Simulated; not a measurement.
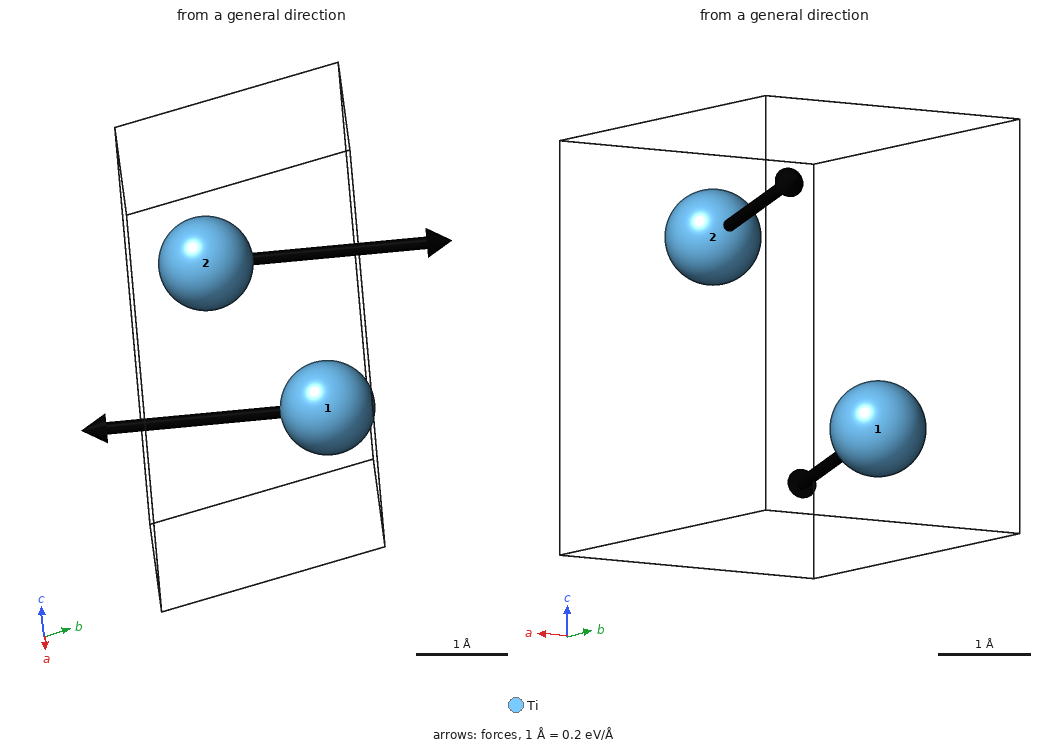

A spheres-only rendering, viewed from two general directions. Lines trace the edges of the simulation cell. The arrows are the computed forces on the atoms.

System: Ti. The calculation used DFT PBE, scalar-relativistic, plane waves, PAW, with a plane-wave cutoff of 420 eV, Brillouin-zone sampling on a 15×15×8 mesh, Gaussian smearing of 0.1 eV, no spin polarisation.

**Is the structure at rest?**

No. The atoms still feel forces of up to about 0.45 eV/Å, far above a usual threshold of 0.01 to 0.03 eV/Å.

**On which atom is the force largest?**

Ti1 and Ti2, about 0.45 eV/Å.

The structure was taken from a structure as deposited in the Crystallography Open Database. The cell was then strained or its atoms displaced on purpose. It was run through an electronic-structure code as a DFT input.

Timing: the PBE single point behind this (2 atoms in its input) took 8.8 s of wall time on one thread (processor not recorded). The program was a development build.
